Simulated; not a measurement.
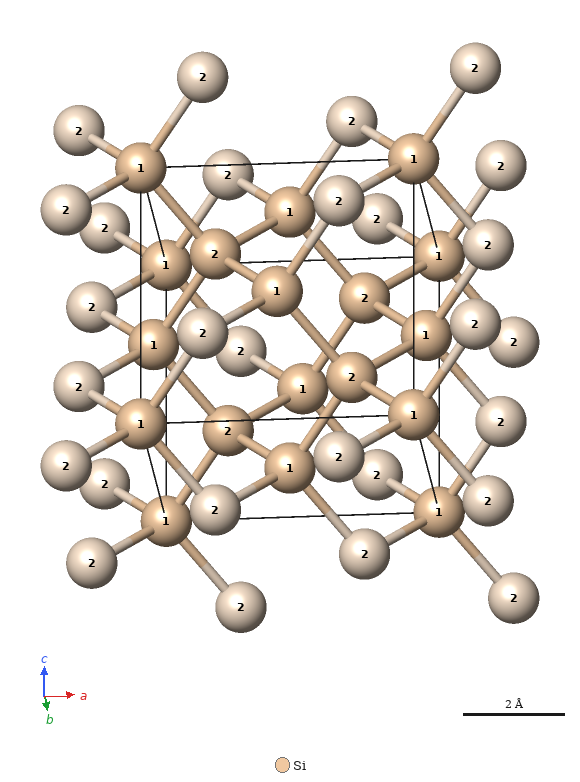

**Figure 1.** The input geometry (ball-and-stick view of the cell 4 times as large as that of the calculation, set on its symmetry axes, seen at an oblique angle; neighbours outside the cell are drawn fainter; atoms are numbered from 1 in the order of the input). An atom can appear more than once, as a periodic image. Near neighbours in the periodic cell (some may lie outside the picture): Si has 4 Si at 2.35 Å.

# Geometry relaxation of Si

The run: geometry relaxation of Si (Fd-3m, 2 atoms in the cell). Method and program: DFT PBEsol, scalar-relativistic, plane waves, PAW, no spin polarisation.

The structure derives from an entry of the Crystallography Open Database. Figures and captions count atoms from 1; the log counts them from 0 in places.

**What the program printed**
```
Engine: dft, x86_64-unknown-linux-gnu
Pseudopotentials: kind: paw
Pseudopotential: Si, paw, valence charge 4, recommended cutoff 420 eV (normal), Si.paw
Functional definition: PBEsol
  exchange = pbesol_x
  correlation = pbesol_c
Crystal: 2 atoms, lattice volume = 40.047 Å³
Basis set: ecut = 420 eV, 749 PW (Γ), exchange–correlation on 54×54×54 points (8 copies of the dense FFT grid, shifted against one another)
Bands: 8, of which v1, the nominal top of the filled ones, is band 4 counted from 1 (3 counted from 0)
Symmetry: 48 space group operations
Space group: Fd-3m (ITA 227), of the structure as read, at distance tolerance 3.4e-5 Å
k-points: 72 of 1728
Non-local potential: Si, projectors of the file, l = 0: 2, l = 1: 2, l = 2: 2
PAW form: soft (Blöchl's): semilocal exchange-correlation on the pseudo side does not see the compensation charge
PAW frozen core: Si, regenerated for the run's functional, and the local potential with it (the file was generated under x = pbe(κ = 0.804, μ = 0.2195149727645171), c = pbe(β = 0.06672455060314922))
PAW one-centre angular grid: Si, 110 points (default); XC on 64 Gauss nodes
Initial density: superposition of atomic densities (neutral atoms: chi_scale 0, normalization atom), corrected by the library's trained network
Initial wavefunctions: pseudopotential atomic-orbital guess
Functional: x = pbesol(κ = 0.804, μ = 0.12345679012345678), c = pbesol(β = 0.046)
SCF iter   1: F=—  HF=-1242.985395 eV  |F-HF|=—  |Δ(HF+E_count)|=         —  Δρ=2.90e-3  dr2=3.78e-3  ethr=1.77e-3  ⟨swp⟩=6.2  Hψ=5222  notcnv=0
preconditioner: auto → none  [insulator: Δε(μ)=0.440 eV  Ē_g=9.419 eV  σ=0.020 eV  W_gap=1.00  n_scr=8 (ndim 8)  ℏωp=16.6 eV  f_vac=0.000  D(μ)=0.00/eV (n_scr^D=0)  ε∞_Penn≈4.1]
SCF iter   2: F=—  HF=-1242.984951 eV  |F-HF|=—  |Δ(HF+E_count)|=   4.44e-4  Δρ=1.10e-3  dr2=4.56e-4  ethr=4.72e-5  ⟨swp⟩=2.5  Hψ=1458  notcnv=0
SCF iter   3: F=—  HF=-1242.984931 eV  |F-HF|=—  |Δ(HF+E_count)|=   2.00e-5  Δρ=1.79e-4  dr2=7.72e-6  ethr=5.71e-6  ⟨swp⟩=2.0  Hψ=864  notcnv=0
SCF iter   4: F=—  HF=-1242.984941 eV  |F-HF|=—  |Δ(HF+E_count)|=   1.03e-5  Δρ=1.69e-5  dr2=8.45e-8  ethr=9.65e-8  ⟨swp⟩=2.0  Hψ=816  notcnv=0
iter 5 did not close the SCF: its close was put off for the readings that it lacked (scf_convergence_deferred on its scf_iter line)
SCF iter   5: F=-1242.984941 eV  HF=-1242.984941 eV  |F-HF|=6.61e-10  |Δ(HF+E_count)|=   1.26e-8  Δρ=4.61e-6  dr2=4.64e-9  ethr=1.06e-9  ⟨swp⟩=1.9  Hψ=781  notcnv=0
SCF iter   6: F=-1242.984941 eV  HF=-1242.984941 eV  |F-HF|=2.09e-11  |Δ(HF+E_count)|=   1.05e-9  Δρ=4.78e-7  dr2=6.09e-11  ethr=5.80e-11  ⟨swp⟩=5.0  Hψ=2703  notcnv=0
SCF 1 converged in 6 iterations: F = -1242.984941 eV  dr2 = 6.09e-11
  greatest PAW one-centre occupation: 0.637 electrons in one spin orbital (limit 2), on the Si atom at site 1 (counted from 0), in its partial waves of l = 0
relax step   1: F+E_penalty+E_count = -1242.98494117 eV  Δ(F+E_penalty+E_count) = +0.000e0 eV  max|allowed force component| = 1.503e-17 eV/Å  Δτ_max = 0.0000 Å  P = +0.141 GPa  Ω = 40.047 Å³  (6 SCF iters, dr2 threshold 1.00e-7 eV, accepted)
Crystal: 2 atoms, lattice volume = 40.092 Å³
Initial density: handed on by an earlier stage of this run
Initial wavefunctions: those handed on with the density
iter 1 solved again at ethr=3.16e-8 eV; its pass at ethr=3.10e-3 eV (dr2=2.53e-6 eV) is discarded
SCF iter   1: F=—  HF=-1242.984953 eV  |F-HF|=—  |Δ(HF+E_count)|=         —  Δρ=6.79e-5  dr2=2.61e-6  ethr=3.16e-8  ⟨swp⟩=2.0  Hψ=5189  notcnv=0
preconditioner: auto → none  [insulator: Δε(μ)=0.463 eV  Ē_g=9.421 eV  σ=0.020 eV  W_gap=1.00  n_scr=8 (ndim 8)  ℏωp=16.6 eV  f_vac=0.000  D(μ)=0.00/eV (n_scr^D=0)  ε∞_Penn≈4.1]
SCF iter   2: F=—  HF=-1242.984958 eV  |F-HF|=—  |Δ(HF+E_count)|=   5.46e-6  Δρ=2.54e-5  dr2=3.23e-7  ethr=3.16e-8  ⟨swp⟩=1.6  Hψ=718  notcnv=0
SCF iter   3: F=-1242.984958 eV  HF=-1242.984958 eV  |F-HF|=3.62e-10  |Δ(HF+E_count)|=   9.18e-8  Δρ=2.95e-6  dr2=2.49e-9  ethr=6.25e-10  ⟨swp⟩=8.3  Hψ=3000  notcnv=0
SCF 2 converged in 3 iterations: F = -1242.984958 eV  dr2 = 2.49e-9
relax step   2: F+E_penalty+E_count = -1242.98495790 eV  Δ(F+E_penalty+E_count) = -1.673e-5 eV  max|allowed force component| = 2.255e-17 eV/Å  Δτ_max = 0.0000 Å  P = +0.033 GPa  Ω = 40.092 Å³  energy of the carried Pulay correction = -8.229e-6 eV  (3 SCF iters, dr2 threshold 5.00e-8 eV, accepted)
Initial wavefunctions: pseudopotential atomic-orbital guess (no wavefunctions were taken with the density)
iter 1 solved again at ethr=8.86e-8 eV; its pass at ethr=3.10e-3 eV (dr2=7.09e-6 eV) is discarded
SCF iter   1: F=—  HF=-1242.984961 eV  |F-HF|=—  |Δ(HF+E_count)|=         —  Δρ=3.18e-6  dr2=2.65e-9  ethr=8.86e-8  ⟨swp⟩=3.0  Hψ=6983  notcnv=0
preconditioner: auto → none  [insulator: Δε(μ)=0.464 eV  Ē_g=9.421 eV  σ=0.020 eV  W_gap=1.00  n_scr=8 (ndim 8)  ℏωp=16.6 eV  f_vac=0.000  D(μ)=0.00/eV (n_scr^D=0)  ε∞_Penn≈4.1]
SCF iter   2: F=—  HF=-1242.984968 eV  |F-HF|=—  |Δ(HF+E_count)|=   7.15e-6  Δρ=1.58e-6  dr2=6.18e-10  ethr=3.31e-11  ⟨swp⟩=2.0  Hψ=865  notcnv=0
SCF iter   3: F=-1242.984968 eV  HF=-1242.984968 eV  |F-HF|=1.59e-12  |Δ(HF+E_count)|=  3.80e-10  Δρ=2.12e-7  dr2=1.65e-11  ethr=1.00e-12  ⟨swp⟩=4.6  Hψ=2808  notcnv=0
SCF 3 converged in 3 iterations: F = -1242.984968 eV  dr2 = 1.65e-11
relax step   3: F+E_penalty+E_count = -1242.98496803 eV  Δ(F+E_penalty+E_count) = -1.013e-5 eV  max|allowed force component| = 5.551e-17 eV/Å  Δτ_max = 0.0000 Å  P = +0.034 GPa  Ω = 40.092 Å³  stress off target by 3.39e-2 GPa  SCF on the basis re-selected at this cell (its energy is not comparable with the rows above)  (3 SCF iters)
```

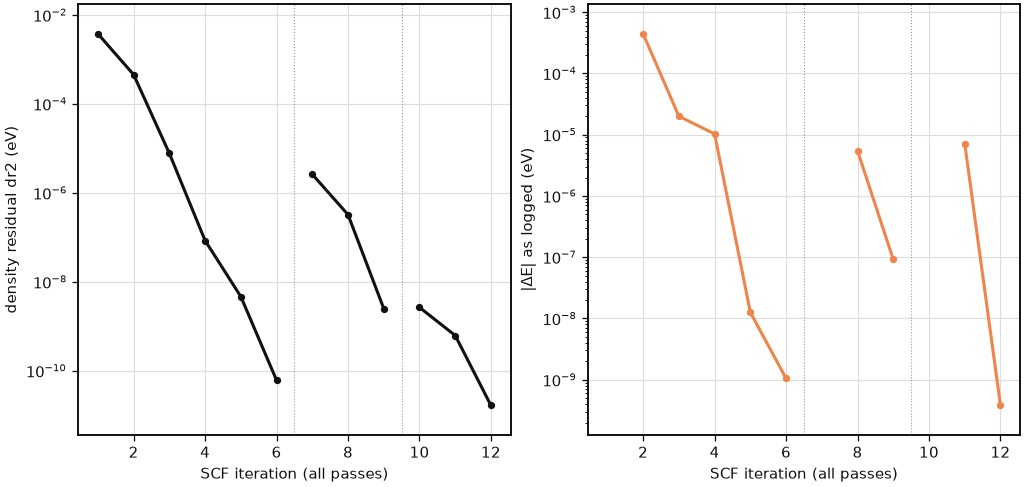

**Figure 2.** Convergence of the self-consistent field: density residual dr2 and size of the energy change against the SCF iteration. The dotted lines part the SCF passes of the relaxation: geometry steps, rejected trials and re-solves on a re-selected basis. The passes take 6, 3 and 3 iterations.

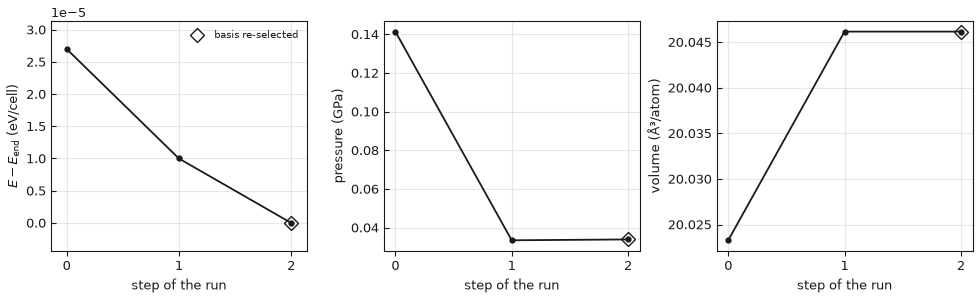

**Figure 3.** Progress of the relaxation, step by step (the first geometry is step 0 here and step 1 in the log). Over 1 geometry step the energy falls by next to nothing (0.0 meV per cell of the calculation). All forces vanish by symmetry, so only the cell relaxes. Pressure: 0.14 GPa at the start and 0.03 GPa at the end. No atom moves by more than 0.005 Å relative to the cell. A last SCF at the same geometry on a re-selected plane-wave basis shifts the energy by next to nothing (0.0 meV per cell of the calculation).

```
basis re-selected at this cell: Δ(F+E_penalty+E_count) = -1.013e-5 eV, ΔP = +0.000 GPa vs the last step (what re-selecting the basis moved, of the pressure what is left beyond the Pulay correction that the steps carried, after the strain that the cell walked since its last selection, with what the two solves' SCF thresholds leave and, on support functions, any second-order correction that the steps lacked; it is no measure of the basis error at this ecutwfc). This SCF's stress stands 3.39e-2 GPa from its target on what of the cell is left free (relax.cell.stress_tol is 5.00e-2 GPa) and its largest allowed force component is 5.55e-17 eV/Å (relax.f_tol is 5.00e-3 eV/Å): within both
SCF converged after 3 iterations
Free energy (F): -1242.984968 eV
Harris-Foulkes:  -1242.984968 eV  (|F-HF|=1.59e-12)
Internal energy: -1242.984968 eV  (E = F + TS)
E sigma→0 (E₀):  -1242.984968 eV
Fermi energy:    6.399774 eV
--- Per-component energies (eV) ---
  E_band       = 8.691975
  E_kinetic    = 80.533152
  E_local      = -54.679767  (includes V_loc(G=0)·N_el)
  E_nonlocal   = 52.112512
  E_hartree    = 14.644884
  E_xc         = -109.333642
  E_vxc        = -93.628907  (∫ρ·V_xc dr)
  E_paw        = -997.890511  (= ΣΔE_a)
  E_vpaw       = -4.934818  (= ΣTr[D̂ρ^β])
  E_aug_tail   = 0.000012  (compensation charges beyond the density's cutoff)
  E_ewald      = -228.434729
  E_core_change = 0.063121  (= ΣΔE_core)
  E_smearing   = -0.000000  (= −TS)
  E_closure    = 0.000000  (closes the sum)
  Σ components = -1242.984968   (vs F -1242.984968, Δ=0.00e0)
--- Forces (eV/Å), atoms counted from 1 ---
  atom   1  Si    -0.00000000    -0.00000000     0.00000000
  atom   2  Si     0.00000000     0.00000000     0.00000000
  max |Σ_I F_I| component: 2.43e-17 eV/Å
--- Stress (GPa, compression-positive) ---
        0.033886       0.000000       0.000000
        0.000000       0.033886      -0.000000
        0.000000       0.000000       0.033886
  P = ⅓ Tr σ = 0.0339 GPa (0.339 kbar)
--- Band table (eV; the first three rows and the last of 72) ---
  k-point 0: bands = ["-5.8110", "6.1682", "6.1682", "6.1682", "8.6878", "8.6878", "8.6878", "9.4643"]
  k-point 1: bands = ["-5.7197", "5.3002", "6.0228", "6.0228", "8.7226", "8.9008", "8.9008", "10.1340"]
  k-point 2: bands = ["-5.4489", "3.7706", "5.7141", "5.7141", "8.4526", "9.3375", "9.3375", "11.5525"]
  k-point 71: bands = ["-1.4876", "-1.4876", "2.2700", "2.2700", "10.3439", "10.3439", "11.1083", "11.1083"]
--- Relaxed structure (2 steps of the walk, 2 accepted, 1 SCFs on fresh bases) ---
  F+E_penalty+E_count = -1242.98496803 eV   max|allowed force component| = 5.551e-17 eV/Å   (the final SCF, on the basis selected at the relaxed cell)
  cell:  # Å, volume = 40.0923 Å³
    - [-1.59230376027987e-36, -2.716504007732293, -2.716504007732293]
    - [2.716504007732293, 0.0, -2.716504007732293]
    - [2.716504007732293, -2.716504007732293, -7.483827673315397e-35]
  atoms:
    - { symbol: Si, position: [-5.17156852324776e-36, -7.38795503321109e-37, 1.2559523556458846e-35] }
    - { symbol: Si, position: [0.75, 0.75, 0.75] }
```

**Trajectory as extended XYZ (Å, eV, eV/Å), 3 frames, from step=1 to step=3**
```
2
Lattice="0.0000 -2.7155 -2.7155 2.7155 0.0000 -2.7155 2.7155 -2.7155 0.0000" Properties=species:S:1:pos:R:3:forces:R:3 step=1 energy=-1242.98494 pressure_GPa=0.14
Si    0.0000    0.0000    0.0000    0.0000   0.0000   0.0000
Si    4.0732   -4.0732   -4.0732    0.0000   0.0000   0.0000
2
Lattice="0.0000 -2.7165 -2.7165 2.7165 0.0000 -2.7165 2.7165 -2.7165 0.0000" Properties=species:S:1:pos:R:3:forces:R:3 step=2 energy=-1242.98496 pressure_GPa=0.03
Si    0.0000    0.0000    0.0000    0.0000   0.0000   0.0000
Si    4.0748   -4.0748   -4.0748    0.0000   0.0000   0.0000
2
Lattice="0.0000 -2.7165 -2.7165 2.7165 0.0000 -2.7165 2.7165 -2.7165 0.0000" Properties=species:S:1:pos:R:3:forces:R:3 step=3 energy=-1242.98497 pressure_GPa=0.03
Si    0.0000    0.0000    0.0000    0.0000   0.0000   0.0000
Si    4.0748   -4.0748   -4.0748    0.0000   0.0000   0.0000
```

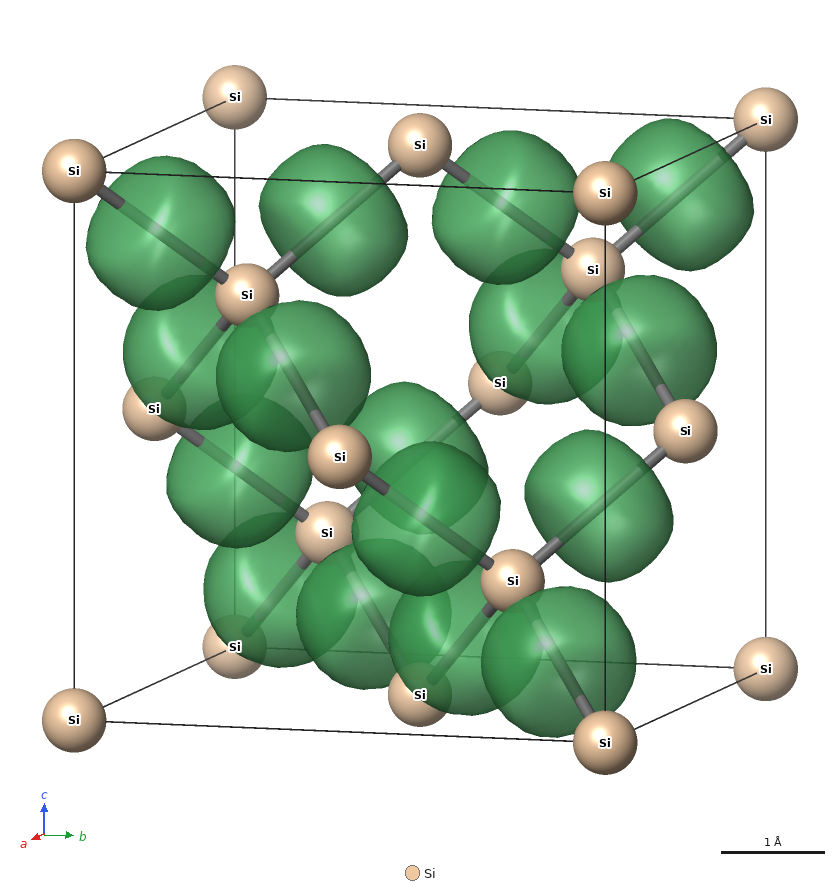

**Figure 4.** Isosurface of the electron localisation function at 0.75 (green), seen slightly off an axis. Core shells and regions of very low density are left out. Sticks mark near contacts. The outline is the cell set on symmetry axes. Along the contacts the grid gives the following. In a PAW calculation such maps are meaningful between the atoms, not at the nuclei.

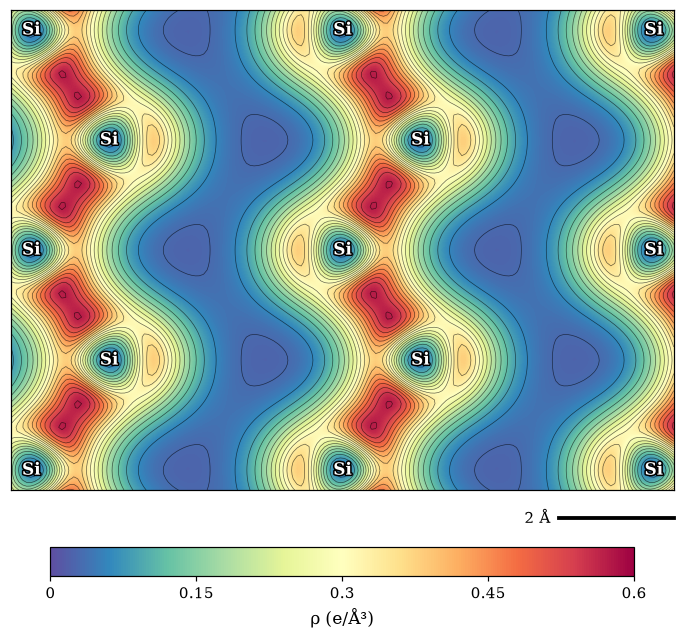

**Figure 5.** Valence electron density on the (110) plane of the conventional cell. The section cuts through Si sites. Si–Si (2.35 Å): ρ at the midpoint is about 0.56 e/Å³, a local maximum along the line. Away from the nuclei the density in this plane falls to 0.02 e/Å³ at its lowest.

The run was set up as follows.

**The input**
```yaml
crystal:
  lattice:
    - [0.0, -2.71547, -2.71547]
    - [2.71547, 0.0, -2.71547]
    - [2.71547, -2.71547, 0.0]
  atoms:
    - { symbol: Si, position: [0.0, 0.0, 0.0] }
    - { symbol: Si, position: [0.75, 0.75, 0.75] }
basis:
  ecutwfc: 420
kpoints:
  mp_grid: { grid: [12, 12, 12] }
hamiltonian:
  xc: pbesol
scf:
  occupations: { method: gaussian, width: 0.02 }
output:
  forces: true
  stress: true
  eigenvalues: true
  write_density: true
  write_potential: true
  elf: true
  volumetric_format: npy
relax:
  adjacent_minimum: "off"
  f_tol: 0.005
  max_steps: 80
  cell: { stress_tol: 0.05 }
```

Command:
```bash
dft run input.yaml --threads 2 --pin off --max-ram 5120MiB --backend cpu --events-out ev --progress --plain --runs-dir out
```

**Summary**

```tsv
quantity	value
outcome	converged
space group (tolerance 0.01 Å)	Fd-3m (227)
electrons treated	8
free energy	−1242.9850 eV
Fermi energy	6.400 eV
gap on the k-point mesh	0.46 eV
pressure	0.03 GPa
final volume	40.09 Å³
largest force (length of the vector) at the end	under 0.001 eV/Å
final cell	a = 3.842 Å, b = 3.842 Å, c = 3.842 Å, α = 60.00°, β = 60.00°, γ = 60.00°
hardware	2 threads of AMD EPYC (Zen 5), 32 GiB of memory available, shared host
wall time	1.2 s (CPU time 2.3 s)
peak memory	0.39 GiB
```
